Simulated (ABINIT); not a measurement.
**Positron calculation, with input and output: PtTe (part 2 of 2)**

Continued. System: PtTe (R-3m, 4 atoms in the cell). Method: Kohn-Sham DFT of a periodic cell, LDA, JTH PAW LDA v2.0, no spin polarisation (ABINIT 10.8.3); cutoff 326.54 eV, 6×6×6 k-mesh, fermi-dirac of 0.05 eV. The structure derives from an entry of the Crystallography Open Database.

Geometry of the input (Å; fractional positions):
```
1.9816  1.1441  6.6610
-1.9816  1.1441  6.6610
0.0000  -2.2881  6.6610
Pt 0.1297  0.1297  0.1297
Pt 0.8703  0.8703  0.8703
Te 0.4020  0.4020  0.4020
Te 0.5980  0.5980  0.5980
```

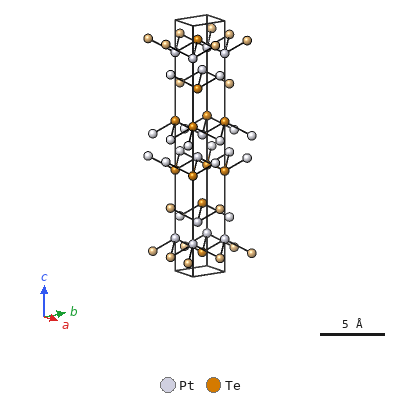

Figure 1. The structure (ball-and-stick view of the cell 3 times as large as that of the calculation, set on its symmetry axes, seen slightly off an axis; neighbours outside the cell are drawn fainter). An atom can appear more than once, as a periodic image.

What the program printed, continued
```
 cartesian forces (eV/Angstrom) at end:
    1      0.00000000000000     0.00000000000000     0.47940656607740
    2     -0.00000000000000    -0.00000000000000    -0.47940656607740
    3     -0.00000000000000     0.00000000000000    -0.14287017835361
    4      0.00000000000000     0.00000000000000     0.14287017835361
 frms,max,avg= 2.0422314E-01 4.7940657E-01   0.000E+00  0.000E+00  0.000E+00 e/A
 length scales=  1.889726125908  1.889726125908  1.889726125908 bohr
              =  1.000000000000  1.000000000000  1.000000000000 angstroms
 Fermi (or HOMO) energy (hartree) =  -0.07628   Average Vxc (hartree)=  -0.39593
 Eigenvalues (hartree) for nkpt=  32  k points:
 kpt#   1, nband= 20, wtk=  0.00463, kpt=  0.0000  0.0000  0.0000 (reduced coord)
  -0.57014   -0.51450   -0.32688   -0.27827   -0.27827   -0.25285   -0.25285   -0.23548
  -0.18788   -0.18788   -0.14728   -0.14728   -0.13882   -0.05193   -0.05193   -0.04584
  -0.03221    0.02820    0.02820    0.09284
      occupation numbers for kpt#   1
   2.00000    2.00000    2.00000    2.00000    2.00000    2.00000    2.00000    2.00000
   2.00000    2.00000    2.00000    2.00000    2.00000    0.00000    0.00000    0.00000
   0.00000    0.00000    0.00000    0.00000
 prteigrs : prtvol=0 or 1, do not print more k-points.

--- !EnergyTerms
iteration_state     : {dtset: 1, }
comment             : Components of total free energy in Hartree
kinetic             :  2.06786839649008E+01
hartree             :  1.69801402000905E+01
xc                  : -1.39623308615946E+01
Ewald energy        : -6.33019978891465E+01
psp_core            :  1.46250578256453E+01
local_psp           : -4.90539729082688E+01
PAW spherical_terms :  2.76024172424188E+00
internal            : -7.12741779441315E+01
'-kT*entropy'       : -7.99337382895557E-04
total_energy        : -7.12749772815144E+01
total_energy_eV     : -1.93949093648081E+03
...

--- !EnergyTermsDC
iteration_state     : {dtset: 1, }
comment             : '"Double-counting" decomposition of free energy'
band_energy         : -7.74226041100290E+00
Ewald energy        : -6.33019978891465E+01
psp_core            :  1.46250578256453E+01
xc_dc               : -1.81208169045134E+01
PAW spherical_terms :  3.26583937199378E+00
internal            : -7.12741780070238E+01
'-kT*entropy'       : -7.99337382895557E-04
total_energy_dc     : -7.12749773444067E+01
total_energy_dc_eV  : -1.93949093819220E+03
...

--- !EnergyTermsWithPAWCore
iteration_state     : {dtset: 1, }
comment             : 'Components of total free energy, including PAW core contributions'
Total energy        : -5.03850436518975E+04
Total energy DC     : -5.03850436519604E+04
Total energy (eV)   : -1.37104688383239E+06
Total energy DC (eV): -1.37104688383411E+06
...

 Cartesian components of stress tensor (hartree/bohr^3)
  sigma(1 1)=  6.98040192E-05  sigma(3 2)=  0.00000000E+00
  sigma(2 2)=  6.98040183E-05  sigma(3 1)=  0.00000000E+00
  sigma(3 3)=  8.53278567E-05  sigma(2 1)=  0.00000000E+00

-Cartesian components of stress tensor (GPa)         [Pressure= -2.2059E+00 GPa]
- sigma(1 1)=  2.05370515E+00  sigma(3 2)=  0.00000000E+00
- sigma(2 2)=  2.05370512E+00  sigma(3 1)=  0.00000000E+00
- sigma(3 3)=  2.51043222E+00  sigma(2 1)=  0.00000000E+00

================================================================================
== DATASET  2 ==================================================================

--- !DatasetInfo
iteration_state: {dtset: 2, }
dimensions: {natom: 4, nkpt: 1, mband: 1, nsppol: 1, nspinor: 1, nspden: 1, mpw: 613, }
cutoff_energies: {ecut:  12.0, pawecutdg:  24.0, }
electrons: {nelect:   1.00000000E+00, charge:   0.00000000E+00, occopt:   2.00000000E+00, tsmear:   1.00000000E-02, }
meta: {optdriver: 0, ionmov: 0, optcell: 0, iscf: 17, paral_kgb: 0, }
...

 mkfilename : getden/=0, take file _DEN from output of DATASET   1.

 Exchange-correlation functional for the present dataset will be:
  LDA: Perdew-Wang 92 LSD fit to Ceperley-Alder data - ixc=7
  J.P.Perdew and Y.Wang, PRB 45, 13244 (1992)

 Real(R)+Recip(G) space primitive vectors, cartesian coordinates (Bohr,Bohr^-1):
 R(1)=  3.7446173  2.1619558 12.5875290  G(1)=  0.1335250  0.0770907  0.0264812
 R(2)= -3.7446173  2.1619558 12.5875290  G(2)= -0.1335250  0.0770907  0.0264812
 R(3)=  0.0000000 -4.3239116 12.5875290  G(3)=  0.0000000 -0.1541814  0.0264812
 Unit cell volume ucvol=  6.1142893E+02 bohr^3
 Angles (23,13,12)=  3.26815580E+01  3.26815580E+01  3.26815580E+01 degrees

 Coarse grid specifications (used for wave-functions):

 getcut: wavevector=  0.0000  0.0000  0.0000  ngfft=  45  45  45
         ecut(hartree)=     12.000   => boxcut(ratio)=   2.12240

 Fine grid specifications (used for densities):

 getcut: wavevector=  0.0000  0.0000  0.0000  ngfft=  60  60  60
         ecut(hartree)=     24.000   => boxcut(ratio)=   2.04452

--- Pseudopotential description ------------------------------------------------
- pspini: atom type   1  psp file is ./Pt.LDA_PW-JTH.xml
 Pseudopotential format is: paw10
 basis_size (lnmax)=  6 (lmn_size= 18), orbitals=   0   0   1   1   2   2
 Spheres core radius: rc_sph= 2.51621648
 Shapefunction is SIN type: shapef(r)=[sin(pi*r/rshp)/(pi*r/rshp)]**2
 Radius for shape functions =  2.25451594
 Compensation charge density is not taken into account in XC energy/potential

- pspini: atom type   2  psp file is ./Te.LDA_PW-JTH.xml
 Pseudopotential format is: paw10
 basis_size (lnmax)=  4 (lmn_size=  8), orbitals=   0   0   1   1
 Spheres core radius: rc_sph= 2.31107438
 Shapefunction is SIN type: shapef(r)=[sin(pi*r/rshp)/(pi*r/rshp)]**2
 Radius for shape functions =  2.10488624
 Compensation charge density is not taken into account in XC energy/potential

--------------------------------------------------------------------------------

================================================================================

--- !BeginCycle
iteration_state: {dtset: 2, }
solver: {iscf: 17, nstep: 80, nline: 10, wfoptalg: 10, }
tolerances: {toldfe: 1.00E-07, }
...

     iter   Etot(hartree)      deltaE(h)  residm     nres2
 ETOT  1  -71.426254250231    -7.143E+01 2.185E-03 9.220E-01
 ETOT  2  -71.427758456127    -1.504E-03 1.469E-04 5.122E-01
 ETOT  3  -71.427958553378    -2.001E-04 4.695E-05 1.601E-01
 ETOT  4  -71.428043063035    -8.451E-05 2.293E-05 5.539E-02
 ETOT  5  -71.428085559715    -4.250E-05 1.137E-05 6.761E-03
 ETOT  6  -71.428107791043    -2.223E-05 5.188E-06 1.359E-04
 ETOT  7  -71.428118666513    -1.088E-05 1.949E-06 5.732E-05
 ETOT  8  -71.428123588106    -4.922E-06 8.838E-07 8.374E-05
 ETOT  9  -71.428125880315    -2.292E-06 4.013E-07 1.461E-05
 ETOT 10  -71.428126959095    -1.079E-06 1.847E-07 4.673E-06
 ETOT 11  -71.428127473662    -5.146E-07 8.821E-08 2.759E-07
 ETOT 12  -71.428127719329    -2.457E-07 4.217E-08 2.215E-08
 ETOT 13  -71.428127836552    -1.172E-07 2.015E-08 1.836E-07
 ETOT 14  -71.428127892458    -5.591E-08 9.622E-09 8.138E-07
 ETOT 15  -71.428127919109    -2.665E-08 4.592E-09 3.000E-06

 At SCF step   15, etot is converged :
  for the second time, diff in etot=  2.665E-08 < toldfe=  1.000E-07

--- !ResultsGS
iteration_state: {dtset: 2, }
comment   : Summary of ground state results
lattice_vectors:
- [  3.7446173,   2.1619558,  12.5875290, ]
- [ -3.7446173,   2.1619558,  12.5875290, ]
- [  0.0000000,  -4.3239116,  12.5875290, ]
lattice_lengths: [  13.30947,   13.30947,   13.30947, ]
lattice_angles: [ 32.682,  32.682,  32.682, ] # degrees, (23, 13, 12)
lattice_volume:   6.1142893E+02
convergence: {deltae: -2.665E-08, res2:  3.000E-06, residm:  4.592E-09, diffor:  0.000E+00, }
etotal    :  -7.14281279E+01
entropy   :   0.00000000E+00
fermie    :  -1.53150575E-01
cartesian_stress_tensor: null
pressure_GPa: null
xred      :
- [  1.2967E-01,   1.2967E-01,   1.2967E-01, Pt]
- [  8.7033E-01,   8.7033E-01,   8.7033E-01, Pt]
- [  4.0200E-01,   4.0200E-01,   4.0200E-01, Te]
- [  5.9800E-01,   5.9800E-01,   5.9800E-01, Te]
cartesian_forces: null
force_length_stats: {min: null, max: null, mean: null, }
...

 Integrated electronic density in atomic spheres:
 ------------------------------------------------
 Atom  Sphere_radius  Integrated_density
    1        2.51622          0.00819953
    2        2.51622          0.00819953
    3        2.31107          0.02091652
    4        2.31107          0.02091652

--------------------------------------------------------------------------------
 Results for electron-positron annihilation:

 # Zero-positron density limit of Arponen and Pajanne fitted by Sterne & Kaiser
   Ref.: P.A. Sterne and J.H. Kaiser, Phys. Rev. B 43, 13892 (1991)
 # Enhancement factor of Sterne & Kaiser
   Ref.: P.A. Sterne and J.H. Kaiser, Phys. Rev. B 43, 13892 (1991)

 Positron lifetime                         (ps)   =  2.11886129E+02
 Positron lifetime with IPM for core elec. (ps)   =  2.16883552E+02
 Annihilation rate                         (ns-1) =  4.71951611E+00
 Annihilation rate with IPM for core elec. (ns-1) =  4.61076920E+00

 Annihilation rate core/valence decomposition:
   Core    contribution to ann.rate          (ns-1) =  4.31244541E-01
   Valence contribution to ann.rate          (ns-1) =  4.28827157E+00
   Core    contribution to ann.rate with IPM (ns-1) =  2.69499723E-01
   Valence contribution to ann.rate with IPM (ns-1) =  4.34126947E+00

 Annihilation rate PAW decomposition:
   Plane-wave contribution to ann.rate          (ns-1) =  4.91605201E+00
   Plane-wave valence contribution to ann.rate  (ns-1) =  4.40540114E+00
   On-site core contribution to ann.rate        (ns-1) = -7.94063296E-02
   On-site valence contribution to ann.rate     (ns-1) = -1.17129573E-01
   Plane-wave contribution to ann.rate with IPM (ns-1) =  4.72548563E+00
   Plane-wave core contrb. to ann.rate with IPM (ns-1) =  2.31824116E-01

      (*) IPM=Independent particle Model

================================================================================

 ----iterations are completed or convergence reached----

 Mean square residual over all n,k,spin=   45.924E-10; max=  45.924E-10
 reduced coordinates (array xred) for    4 atoms
       0.129666666700      0.129666666700      0.129666666700
       0.870333333300      0.870333333300      0.870333333300
       0.402000000000      0.402000000000      0.402000000000
       0.598000000000      0.598000000000      0.598000000000
 rms dE/dt=  0.0000E+00; max dE/dt=  0.0000E+00; dE/dt below (all hartree)
    1       0.000000000000      0.000000000000      0.000000000000
    2       0.000000000000      0.000000000000      0.000000000000
    3       0.000000000000      0.000000000000      0.000000000000
    4       0.000000000000      0.000000000000      0.000000000000

 cartesian coordinates (angstrom) at end:
    1     -0.00000000000000    -0.00000000000000     2.59114202391930
    2      0.00000000000000     0.00000000000000    17.39195841248070
    3      0.00000000000000     0.00000000000000     8.03320637543280
    4     -0.00000000000000     0.00000000000000    11.94989406096720
 length scales=  1.889726125908  1.889726125908  1.889726125908 bohr
              =  1.000000000000  1.000000000000  1.000000000000 angstroms
 Fermi (or HOMO) energy (hartree) =  -0.15315   Average Vxc (hartree)=  -0.33806
 Eigenvalues (hartree) for nkpt=   1  k points:
 kpt#   1, nband=  1, wtk=  1.00000, kpt=  0.0000  0.0000  0.0000 (reduced coord)
  -0.15315

--- !EnergyTerms
iteration_state     : {dtset: 2, }
comment             : Components of total free energy in Hartree
kinetic             :  1.72456553930248E-01
local_psp           : -1.33976032526031E+00
PAW spherical_terms :  8.07317863242858E-03
positronic          : -1.15923059269763E+00
electronic          : -7.12749773444067E+01
electron_positron_interaction:  1.00673071361035E+00
total_energy        : -7.14274772234940E+01
total_energy_eV     : -1.94364067130451E+03
...

--- !EnergyTermsDC
iteration_state     : {dtset: 2, }
comment             : '"Double-counting" decomposition of free energy'
band_energy         : -1.53150574702104E-01
PAW spherical_terms :  0.00000000000000E+00
electron_positron_dc: -1.00673071361033E+00
positronic          : -1.15988128831243E+00
electronic          : -7.12749773444067E+01
electron_positron_interaction:  1.00673071361035E+00
total_energy_dc     : -7.14281279191088E+01
total_energy_dc_eV  : -1.94365837763421E+03
...

== END DATASET(S) ==============================================================
================================================================================

 -outvars: echo values of variables after computation  --------
            acell      1.8897261259E+00  1.8897261259E+00  1.8897261259E+00 Bohr
           etotal1    -7.1274977344E+01
           etotal2    -7.1428127919E+01
            fcart1     1.0570883218E-18  4.7729057982E-19  9.3229733708E-03
                      -1.0570883218E-18 -1.0122147076E-18 -9.3229733708E-03
                      -9.7482621310E-19  1.0349405770E-19 -2.7783826141E-03
                       9.7482621310E-19  4.3143007003E-19  2.7783826141E-03
            fcart2     9.9999999999E+99  9.9999999999E+99  9.9999999999E+99
                       9.9999999999E+99  9.9999999999E+99  9.9999999999E+99
                       9.9999999999E+99  9.9999999999E+99  9.9999999999E+99
                       9.9999999999E+99  9.9999999999E+99  9.9999999999E+99
            rprim      1.9815661262E+00  1.1440577364E+00  6.6610334788E+00
                      -1.9815661262E+00  1.1440577364E+00  6.6610334788E+00
                       0.0000000000E+00 -2.2881154728E+00  6.6610334788E+00
           strten1     6.9804019202E-05  6.9804018305E-05  8.5327856695E-05
                       0.0000000000E+00  0.0000000000E+00  0.0000000000E+00
           strten2     9.9999999999E+99  9.9999999999E+99  9.9999999999E+99
                       9.9999999999E+99  9.9999999999E+99  9.9999999999E+99
           xangst     -1.3188816858E-17 -1.2061575626E-17  2.5911420239E+00
                       5.0065980765E-17  2.1576555021E-17  1.7391958412E+01
                       4.7492314507E-18  3.5369846304E-17  8.0332063754E+00
                      -4.7492314507E-18  8.2131098346E-17  1.1949894061E+01
             xred      1.2966666670E-01  1.2966666670E-01  1.2966666670E-01
                       8.7033333330E-01  8.7033333330E-01  8.7033333330E-01
                       4.0200000000E-01  4.0200000000E-01  4.0200000000E-01
                       5.9800000000E-01  5.9800000000E-01  5.9800000000E-01
 Calculation completed.
```

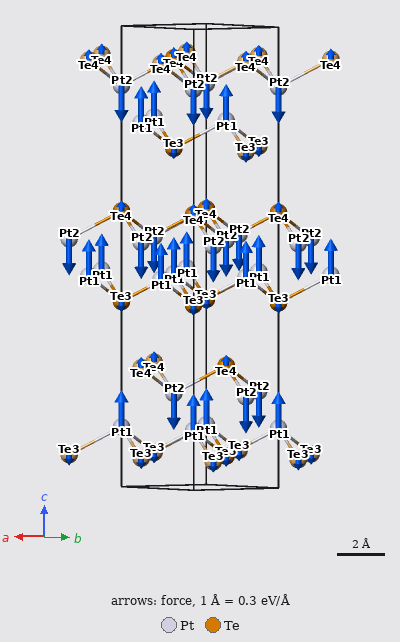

Figure 2. Forces on the atoms as blue arrows (ball-and-stick view of the cell 3 times as large as that of the calculation, set on its symmetry axes, seen at an oblique angle; neighbours outside the cell are drawn fainter; atoms are numbered from 1 in the order of the input). The largest act on Pt1, Pt2 (0.48 eV/Å). The geometry is not a stationary point of this energy.

Results in brief

```json
{"quantity": "outcome", "value": "converged"}
{"quantity": "space group (tolerance 0.01 Å)", "value": "R-3m (166)"}
{"quantity": "electrons treated", "value": "32"}
{"quantity": "free energy", "value": "−1939.4909 eV"}
{"quantity": "positron lifetime (one of the program's estimates)", "value": "211.9 ps"}
{"quantity": "Fermi energy", "value": "−2.076 eV"}
{"quantity": "gap on the k-point mesh", "value": "none (metallic)"}
{"quantity": "pressure", "value": "−2.21 GPa"}
{"quantity": "largest force (length of the vector)", "value": "0.479 eV/Å"}
{"quantity": "hardware", "value": "1 thread of Arm Neoverse V1, 24 GiB of memory available, shared host"}
```

Points of doubt noted for this run: cutoff too low for stress; PAW basis incomplete for positron. Spin–orbit coupling is left out, which matters for Pt.
